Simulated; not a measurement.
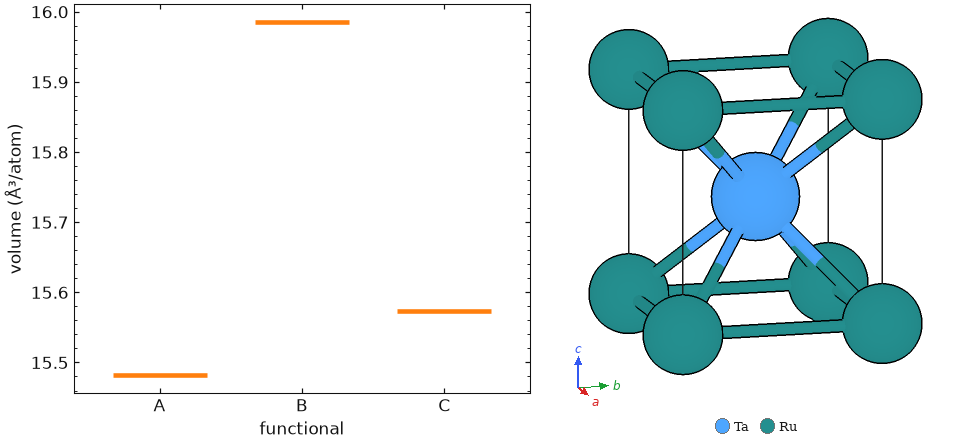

The picture above shows the volume by functional for TaRu, space group P4/mmm (No. 123). The labels are replaced by letters. In alphabetical order the cases are: PBE; PBE+D3(BJ); PBEsol. The conventional cell is drawn beside the plot.

Cell as given: a = 3.053 Å, b = 3.053 Å, c = 3.389 Å, α = 90.00°, β = 90.00°, γ = 90.00°; 2 atoms.

How it was computed, with an electronic-structure code: volume and cell lengths of one structure relaxed by several density functionals; plane waves with PAW datasets, Γ-centred k mesh. All runs: no spin polarisation.

```
       setting     value
   occupations  Gaussian
smearing width    0.1 eV
```

The space group named is that of the starting cell.

### Which letter stands for which functional?

A: PBEsol (15.5 Å³/atom); B: PBE (16.0 Å³/atom); C: PBE+D3(BJ) (15.6 Å³/atom).

Cost: 3 of the runs behind this (inputs of 2 atoms) took 42 to 65 s of wall time each, on one thread of Arm Neoverse V1 (where recorded). Some hosts were shared with other jobs. The program was a development build.
